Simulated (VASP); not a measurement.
Geometry relaxation of HfB₂ (part 1 of 3)

The run: geometry relaxation of HfB₂ (P6/mmm, 3 atoms in the cell). Method and program: Kohn-Sham DFT of a periodic cell, PBE with D3(BJ), VASP PAW PBE potentials, recommended, no spin polarisation (VASP 6.6.1).

The structure derives from a Materials Project entry.

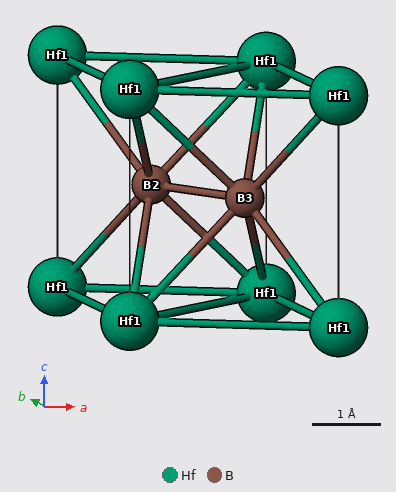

The structure as given in the input (ball-and-stick view of the cell of the calculation, seen slightly off an axis; atoms are numbered from 1 in the order of the input). An atom can appear more than once, as a periodic image. Near neighbours in the periodic cell (some may lie outside the picture): Hf has 12 B at 2.51 Å and 6 Hf at 3.13 Å; B has 3 B at 1.81 Å and 6 Hf at 2.51 Å.

### Key numbers

| quantity | value |
| --- | --- |
| outcome | converged |
| space group (tolerance 0.01 Å) | P6/mmm (191) |
| electrons treated | 16 |
| free energy | −27.4977 eV |
| dispersion energy | −1.1073 eV |
| gap on the k-point mesh | none (metallic) |
| pressure | 0.01 GPa |
| final volume | 29.13 Å³ |
| largest force (length of the vector) at the end | under 0.001 eV/Å |
| final cell | a = 3.120 Å, b = 3.120 Å, c = 3.457 Å, α = 90.00°, β = 90.00°, γ = 120.00° |
| hardware | 1 thread of Intel Xeon (Sapphire Rapids), 64 GiB of memory available, shared host |
| wall time | 3.2 min |
| peak memory | 0.25 GiB |

### Notes

Spin–orbit coupling is left out, which matters for Hf.

### INCAR
```
SYSTEM = HfB2
ALGO = Fast
EDIFF = 1E-6
EDIFFG = -0.002
ENCUT = 600
GGA = PE
IBRION = 2
ISIF = 3
ISMEAR = 0
IVDW = 12
LASPH = .TRUE.
LCHARG = .FALSE.
LREAL = .FALSE.
LWAVE = .FALSE.
NELM = 100
NSW = 100
PREC = Accurate
SIGMA = 0.1
```

### KPOINTS
```
k-points
0
G
  15 15 12
  0 0 0
```

### POSCAR
```
HfB2
1.0
    3.1326790800      0.0000000000      0.0000000000
   -1.5663395400      2.7129796700      0.0000000000
    0.0000000000      0.0000000000      3.4792139900
Hf B
1 2
Direct
    0.0000000000      0.0000000000      0.0000000000
    0.3333333300      0.6666666700      0.5000000000
    0.6666666700      0.3333333300      0.5000000000
```

Command:
```bash
cat potpaw_PBE.64/Hf_pv/POTCAR potpaw_PBE.64/B/POTCAR > POTCAR
mpirun -np 1 vasp_std > vasp.out
```

### OSZICAR
```
N       E                     dE             d eps       ncg     rms          rms(c)
DAV:   1     0.340520881839E+02    0.34052E+02   -0.91983E+03  4536   0.142E+03
DAV:   2    -0.268329103999E+02   -0.60885E+02   -0.57089E+02  5700   0.259E+02
DAV:   3    -0.287770977652E+02   -0.19442E+01   -0.19182E+01  5964   0.349E+01
DAV:   4    -0.287930499032E+02   -0.15952E-01   -0.15935E-01  5484   0.340E+00
DAV:   5    -0.287932210621E+02   -0.17116E-03   -0.17112E-03  5932   0.284E-01    0.528E+01
RMM:   6    -0.264736703611E+02    0.23196E+01   -0.47464E+00  4583   0.118E+01    0.375E+01
RMM:   7    -0.266403590008E+02   -0.16669E+00   -0.49058E+00  4816   0.118E+01    0.112E+01
RMM:   8    -0.264543966010E+02    0.18596E+00   -0.15820E+00  4539   0.749E+00    0.228E+00
RMM:   9    -0.264011617814E+02    0.53235E-01   -0.10397E-01  4594   0.244E+00    0.457E-01
RMM:  10    -0.264028645026E+02   -0.17027E-02   -0.15769E-02  4797   0.811E-01    0.799E-01
RMM:  11    -0.264019160412E+02    0.94846E-03   -0.56838E-03  4538   0.527E-01    0.232E-01
RMM:  12    -0.264018357842E+02    0.80257E-04   -0.35665E-04  4634   0.158E-01    0.259E-02
RMM:  13    -0.264018397765E+02   -0.39922E-05   -0.59850E-05  4194   0.403E-02    0.889E-03
RMM:  14    -0.264018407412E+02   -0.96474E-06   -0.82416E-06  3906   0.176E-02
   1 F= -.27492451E+02 E0= -.27491905E+02  d E =-.274925E+02
       N       E                     dE             d eps       ncg     rms          rms(c)
DAV:   1    -0.264067477578E+02   -0.49080E-02   -0.13004E+00  5252   0.113E+01    0.318E+00
RMM:   2    -0.263708127567E+02    0.35935E-01   -0.51107E-02  4552   0.198E+00    0.207E+00
RMM:   3    -0.263604380369E+02    0.10375E-01   -0.37757E-02  4615   0.151E+00    0.132E+00
RMM:   4    -0.263607359849E+02   -0.29795E-03   -0.63642E-03  4537   0.662E-01    0.571E-01
RMM:   5    -0.263601406023E+02    0.59538E-03   -0.33233E-03  4561   0.425E-01    0.182E-01
RMM:   6    -0.263601444903E+02   -0.38880E-05   -0.35774E-04  4818   0.175E-01    0.152E-01
RMM:   7    -0.263601331932E+02    0.11297E-04   -0.39786E-05  4563   0.573E-02    0.794E-02
RMM:   8    -0.263601241548E+02    0.90384E-05   -0.64915E-05  4655   0.527E-02    0.356E-02
RMM:   9    -0.263601231349E+02    0.10199E-05   -0.44265E-06  3793   0.196E-02    0.222E-02
RMM:  10    -0.263601233823E+02   -0.24742E-06   -0.95118E-07  2990   0.684E-03
   2 F= -.27489052E+02 E0= -.27488508E+02  d E =0.339987E-02
       N       E                     dE             d eps       ncg     rms          rms(c)
DAV:   1    -0.264051235228E+02   -0.45000E-01   -0.40803E-01  5200   0.633E+00    0.181E+00
RMM:   2    -0.263937654870E+02    0.11358E-01   -0.16444E-02  4586   0.113E+00    0.119E+00
RMM:   3    -0.263905595229E+02    0.32060E-02   -0.11700E-02  4634   0.834E-01    0.740E-01
RMM:   4    -0.263905713386E+02   -0.11816E-04   -0.18165E-03  4540   0.362E-01    0.254E-01
RMM:   5    -0.263904486692E+02    0.12267E-03   -0.87136E-04  4563   0.218E-01    0.101E-01
RMM:   6    -0.263904460644E+02    0.26048E-05   -0.93956E-05  4801   0.900E-02    0.794E-02
RMM:   7    -0.263904420255E+02    0.40389E-05   -0.11687E-05  4355   0.299E-02    0.446E-02
RMM:   8    -0.263904376796E+02    0.43459E-05   -0.23292E-05  4677   0.317E-02    0.229E-02
RMM:   9    -0.263904371658E+02    0.51379E-06   -0.16264E-06  3123   0.118E-02
   3 F= -.27497684E+02 E0= -.27497138E+02  d E =-.523218E-02
       N       E                     dE             d eps       ncg     rms          rms(c)
DAV:   1    -0.263907753631E+02   -0.33768E-03   -0.10419E-04  5552   0.100E-01    0.251E-02
RMM:   2    -0.263907715773E+02    0.37858E-05   -0.55743E-06  4030   0.195E-02    0.127E-02
RMM:   3    -0.263907706069E+02    0.97037E-06   -0.28998E-06  3291   0.128E-02
   4 F= -.27497681E+02 E0= -.27497136E+02  d E =-.522963E-02
       N       E                     dE             d eps       ncg     rms          rms(c)
DAV:   1    -0.263908564305E+02   -0.84853E-04   -0.57048E-03  4936   0.662E-01    0.975E-02
RMM:   2    -0.263908131957E+02    0.43235E-04   -0.68022E-05  4617   0.760E-02    0.454E-02
RMM:   3    -0.263907945808E+02    0.18615E-04   -0.33936E-05  4643   0.462E-02    0.107E-02
RMM:   4    -0.263907946484E+02   -0.67630E-07   -0.60644E-06  3967   0.189E-02
   5 F= -.27497746E+02 E0= -.27497192E+02  d E =-.651070E-04
       N       E                     dE             d eps       ncg     rms          rms(c)
DAV:   1    -0.263907921131E+02    0.24677E-05   -0.30356E-05  5536   0.491E-02    0.699E-03
RMM:   2    -0.263907918733E+02    0.23980E-06   -0.47845E-07  2501   0.612E-03
   6 F= -.27497747E+02 E0= -.27497192E+02  d E =-.654732E-04
       N       E                     dE             d eps       ncg     rms          rms(c)
DAV:   1    -0.263907853991E+02    0.67139E-05   -0.11901E-04  4996   0.960E-02    0.133E-02
RMM:   2    -0.263907844348E+02    0.96431E-06   -0.15883E-06  2948   0.115E-02
   7 F= -.27497745E+02 E0= -.27497190E+02  d E =-.643317E-04
       N       E                     dE             d eps       ncg     rms          rms(c)
DAV:   1    -0.263907900383E+02   -0.46392E-05   -0.63188E-05  4812   0.689E-02    0.101E-02
RMM:   2    -0.263907897138E+02    0.32451E-06   -0.60498E-07  2558   0.710E-03
   8 F= -.27497746E+02 E0= -.27497192E+02  d E =-.653297E-04
       N       E                     dE             d eps       ncg     rms          rms(c)
DAV:   1    -0.263907908631E+02   -0.82473E-06   -0.31313E-06  5332   0.159E-02    0.270E-03
RMM:   2    -0.263907908247E+02    0.38362E-07   -0.62929E-08  1679   0.245E-03
   9 F= -.27497746E+02 E0= -.27497192E+02  d E =-.653415E-04
       N       E                     dE             d eps       ncg     rms          rms(c)
DAV:   1    -0.263900718276E+02    0.71904E-03   -0.48648E-04  4628   0.218E-01    0.622E-02
RMM:   2    -0.263900588078E+02    0.13020E-04   -0.19182E-05  4519   0.386E-02    0.400E-02
RMM:   3    -0.263900554520E+02    0.33559E-05   -0.14127E-05  4512   0.289E-02    0.247E-02
RMM:   4    -0.263900561309E+02   -0.67899E-06   -0.23749E-06  3041   0.127E-02
  10 F= -.27497747E+02 E0= -.27497193E+02  d E =-.109327E-05
       N       E                     dE             d eps       ncg     rms          rms(c)
DAV:   1    -0.263904079803E+02   -0.35253E-03   -0.12121E-04  4928   0.107E-01    0.279E-02
RMM:   2    -0.263904045193E+02    0.34610E-05   -0.53360E-06  3934   0.201E-02    0.177E-02
RMM:   3    -0.263904034802E+02    0.10391E-05   -0.31031E-06  3516   0.134E-02    0.121E-02
RMM:   4    -0.263904032005E+02    0.27977E-06   -0.46597E-07  2364   0.597E-03
  11 F= -.27497749E+02 E0= -.27497195E+02  d E =-.284240E-05
       N       E                     dE             d eps       ncg     rms          rms(c)
DAV:   1    -0.263904804763E+02   -0.76996E-04   -0.42202E-06  4752   0.210E-02    0.772E-03
RMM:   2    -0.263904803160E+02    0.16034E-06   -0.14605E-07  2231   0.349E-03
  12 F= -.27497749E+02 E0= -.27497195E+02  d E =-.287198E-05
```

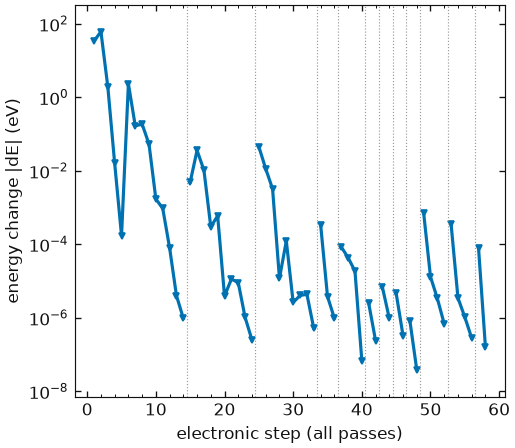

Convergence of the self-consistent field: energy change |dE| against the electronic step. Each stretch between dotted lines is the SCF of one geometry step of a relaxation. The 12 ionic steps take 2 to 14 electronic steps each. The density is held fixed in the first few steps, and dE rises again when its update begins.

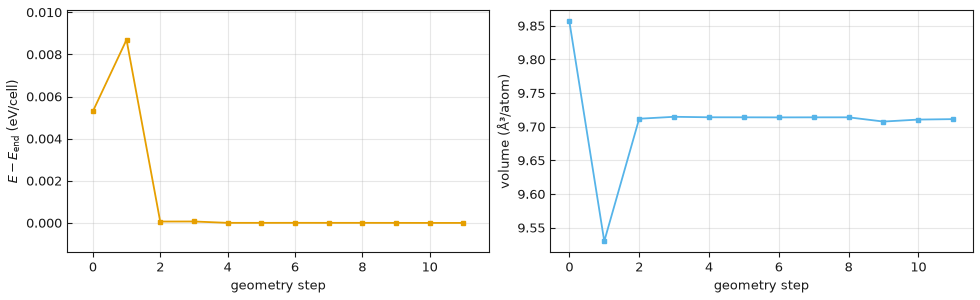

Progress of the relaxation, step by step (steps are counted from 0).

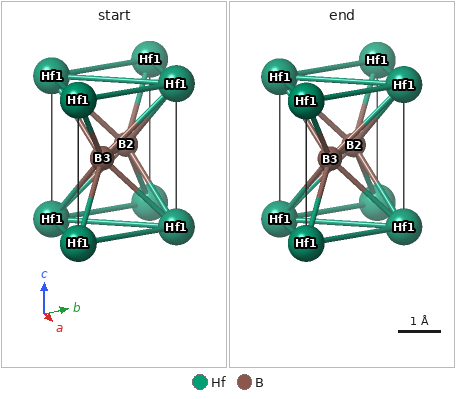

Before (left) and after (right) the relaxation, at one scale (ball-and-stick view of the cell of the calculation, seen slightly off an axis). Over 11 geometry steps the energy falls by 5.3 meV per cell of the calculation. All forces vanish by symmetry, so only the cell relaxes. The atoms keep their places relative to the cell (all moves are under 0.005 Å). The volume changes by −1.5 %, with a = b 3.133 → 3.120 Å (−0.4 %), c 3.479 → 3.457 Å (−0.6 %). Among the contacts that change: Hf1–B2 2.509 → 2.496 Å, Hf1–Hf1 3.133 → 3.120 Å, B2–B3 1.809 → 1.801 Å. The space group stays P6/mmm (No. 191). (Atoms are counted from 1 in the order of the input.)

### Parts of OUTCAR
```
SYSTEM = HfB2
   EDIFF = 1E-6
   EDIFFG = -0.002
   ENCUT = 600
   GGA = PE
   IBRION = 2
   ISIF = 3
   ISMEAR = 0
   IVDW = 12
   LASPH = .TRUE.
   LREAL = .FALSE.
   NELM = 100
   NSW = 100
   PREC = Accurate
 IVDW          = 12
 VDW_S6        =  1.00000000  s6, scaling of the dipole-dipole dispersion
 VDW_S8        =  0.78750002  s8, scaling of the dipole-quadrupole dispersion
 VDW_A1        =  0.42890000  a1, scaling of the critical radii
 VDW_A2        =  4.44070005  a2, offset of the critical radii
 VDW_RADIUS    = 50.20216178  two-body interaction cutoff (in Angstroms)
 VDW_CNRADIUS  = 21.16708996  CN, coordination number cutoff (in Angstroms)

 ion  position               nearest neighbor table
   1  0.000  0.000  0.000-   2 2.51   3 2.51   2 2.51   3 2.51   3 2.51   3 2.51   2 2.51   2 2.51
                             3 2.51   3 2.51   2 2.51   2 2.51
   2  0.333  0.667  0.500-   3 1.81   3 1.81   3 1.81   1 2.51   1 2.51   1 2.51   1 2.51   1 2.51
                             1 2.51
   3  0.667  0.333  0.500-   2 1.81   2 1.81   2 1.81   1 2.51   1 2.51   1 2.51   1 2.51   1 2.51
                             1 2.51

  LATTYP: Found a hexagonal cell.
 ALAT       =     3.1326790800
 C/A-ratio  =     1.1106193457

  Lattice vectors:

 A1 = (   3.1326790800,   0.0000000000,   0.0000000000)
 A2 = (  -1.5663395400,   2.7129796700,   0.0000000000)
 A3 = (   0.0000000000,   0.0000000000,   3.4792139900)

Analysis of symmetry for initial positions (statically):
=====================================================================
 Subroutine PRICEL returns:
 Original cell was already a primitive cell.

 Routine SETGRP: Setting up the symmetry group for a
 hexagonal supercell.

 Subroutine GETGRP returns: Found 24 space group operations
 (whereof 24 operations were pure point group operations)
 out of a pool of 24 trial point group operations.

The static configuration has the point symmetry D_6h.

Analysis of symmetry for dynamics (positions and initial velocities):
=====================================================================
 Subroutine PRICEL returns:
 Original cell was already a primitive cell.

 Routine SETGRP: Setting up the symmetry group for a
 hexagonal supercell.

 Subroutine GETGRP returns: Found 24 space group operations
 (whereof 24 operations were pure point group operations)
 out of a pool of 24 trial point group operations.

The dynamic configuration has the point symmetry D_6h.

 Subroutine INISYM returns: Found 24 space group operations
 (whereof 24 operations are pure point group operations),
 and found     1 'primitive' translations

----------------------------------------------------------------------------------------

                                     Primitive cell

  volume of cell :      29.5695

  direct lattice vectors                    reciprocal lattice vectors
     3.132679080  0.000000000  0.000000000     0.319215590  0.184299206  0.000000000
    -1.566339540  2.712979670  0.000000000     0.000000000  0.368598413  0.000000000
     0.000000000  0.000000000  3.479213990     0.000000000  0.000000000  0.287421240

  length of vectors
     3.132679080  3.132679084  3.479213990     0.368598413  0.368598413  0.287421240

  position of ions in fractional coordinates (direct lattice)
     0.000000000  0.000000000  0.000000000
     0.333333330  0.666666670  0.500000000
     0.666666670  0.333333330  0.500000000

  ion indices of the primitive-cell ions
   primitive index   ion index
                 1           1
                 2           2
                 3           3

----------------------------------------------------------------------------------------

 KPOINTS: k-points

Automatic generation of k-mesh.
 Grid dimensions read from file:
 generate k-points for:   15   15   12

 Generating k-lattice:

  Cartesian coordinates                     Fractional coordinates (reciprocal lattice)
     0.021281039  0.012286614  0.000000000     0.066666667  0.000000000  0.000000000
     0.000000000  0.024573228  0.000000000     0.000000000  0.066666667  0.000000000
     0.000000000  0.000000000  0.023951770     0.000000000  0.000000000  0.083333333

  Length of vectors
     0.024573228  0.024573228  0.023951770

  Shift w.r.t. Gamma in fractional coordinates (k-lattice)
     0.000000000  0.000000000  0.000000000

 Subroutine IBZKPT returns following result:
 ===========================================

 Found    189 irreducible k-points:

 Following reciprocal coordinates:
            Coordinates               Weight
  0.000000  0.000000  0.000000      1.000000
  0.066667  0.000000  0.000000      6.000000
  0.133333  0.000000  0.000000      6.000000
  0.200000  0.000000  0.000000      6.000000
  0.266667  0.000000  0.000000      6.000000
  0.333333  0.000000  0.000000      6.000000
  0.400000 -0.000000  0.000000      6.000000
  0.466667 -0.000000  0.000000      6.000000
  0.066667  0.066667  0.000000      6.000000
  0.133333  0.066667  0.000000     12.000000
  0.200000  0.066667  0.000000     12.000000
  0.266667  0.066667  0.000000     12.000000
  0.333333  0.066667  0.000000     12.000000
  0.400000  0.066667  0.000000     12.000000
  0.466667  0.066667  0.000000      6.000000
  0.133333  0.133333  0.000000      6.000000
  0.200000  0.133333  0.000000     12.000000
  0.266667  0.133333  0.000000     12.000000
  0.333333  0.133333  0.000000     12.000000
  0.400000  0.133333  0.000000     12.000000
  0.200000  0.200000  0.000000      6.000000
  0.266667  0.200000  0.000000     12.000000
  0.333333  0.200000  0.000000     12.000000
  0.400000  0.200000  0.000000      6.000000
 [... further k-points ...]
   k-points           NKPTS =    189   k-points in BZ     NKDIM =    189   number of bands    NBANDS=     12
   number of dos      NEDOS =    301   number of ions     NIONS =      3
   total plane-waves  NPLWV =  21952
   dimension x,y,z NGX =    28 NGY =   28 NGZ =   28
   dimension x,y,z NGXF=    56 NGYF=   56 NGZF=   56
   ions per type =               1   2
   NGX,Y,Z   is equivalent  to a cutoff of  14.86, 14.86, 13.38 a.u.
   NGXF,Y,Z  is equivalent  to a cutoff of  29.72, 29.72, 26.76 a.u.
 SYSTEM =  HfB2
   PREC   = accura    normal or accurate (medium, high low for compatibility)
   ISTART =      0    job   : 0-new  1-cont  2-samecut
   ICHARG =      2    charge: 1-file 2-atom 10-const
   ISPIN  =      1    spin polarized calculation?
   LNONCOLLINEAR =      F non collinear calculations
   LSORBIT =      F    spin-orbit coupling
   LASPH  =      T    aspherical Exc in radial PAW
   ENCUT  =  600.0 eV  44.10 Ry    6.64 a.u.   6.26  6.26  6.95*2*pi/ulx,y,z
   NELM   =    100;   NELMIN=  2; NELMDL= -5     # of ELM steps
   EDIFF  = 0.1E-05   stopping-criterion for ELM
   LREAL  =      F    real-space projection
   EDIFFG = -.2E-02   stopping-criterion for IOM
   NSW    =    100    number of steps for IOM
   IBRION =      2    ionic relax: 0-MD 1-quasi-New 2-CG
   NFREE  =      1    steps in history (QN), initial steepest desc. (CG)
   ISIF   =      3    stress and relaxation
   ISYM   =      2    0-nonsym 1-usesym 2-fastsym
   POTIM  = 0.5000    time-step for ionic-motion
   TEBEG  =    0.0;   TEEND  =   0.0 temperature during run
   PSTRESS=    0.0 pullay stress
   NELECT =      16.0000    total number of electrons
   NUPDOWN=      -1.0000    fix difference up-down
   EMIN   =  10.00;   EMAX   =-10.00  energy-range for DOS
   EFERMI =   0.00;   METHOD = LEGACY
   ISMEAR =     0;   SIGMA  =   0.10  broadening in eV -4-tet -1-fermi 0-gaus
   EFERMI_NEDOS =   21; number of points for ismear=-14 and -15
   IALGO  =     68    algorithm
   IMIX   =      4    mixing-type and parameters
     AMIX     =   0.40;   BMIX     =  1.00
     AMIX_MAG =   1.60;   BMIX_MAG =  1.00
  volume/ion in A,a.u.               =       9.86        66.51
  Fermi-wavevector in a.u.,A,eV,Ry     =   1.334034  2.520959 24.213571  1.779647
  Thomas-Fermi vector in A             =   2.462847
   LORBIT       =      0    0 simple, 1 ext, 2 COOP (PROOUT), +10 PAW based schemes
   GGA     = PE    functional components
   LHFCALC =     F    Hartree Fock is set to
   AEXX    =    0.0000 exact exchange contribution
   IVDW    =    12    specifies the selected vdW correction
   LEPSILON=     F    determine dielectric tensor
   LRPA    =     F    only Hartree local field effects (RPA)
 conjugate gradient relaxation of ions
 non-spin polarized calculation
 RMM-DIIS sequential band-by-band and
 Gauss-broadening in eV      SIGMA  =   0.10
  energy-cutoff  :      600.00
  volume of cell :       29.57
 maximum number of plane-waves:      1004
 NGX is ok and might be reduce to    28
   NGX = 13   NGY = 13   NGZ = 13

--------------------------------------- Ionic step        1  -------------------------------------------

 number of electron      15.9999999 magnetization

 Free energy of the ion-electron system (eV)
  ---------------------------------------------------
  ext. energy  EPLUGINS =         0.00000000
  ---------------------------------------------------
  free energy    TOTEN  =       -26.40184074 eV

  energy without entropy =      -26.40074703  energy(sigma->0) =      -26.40129389
```
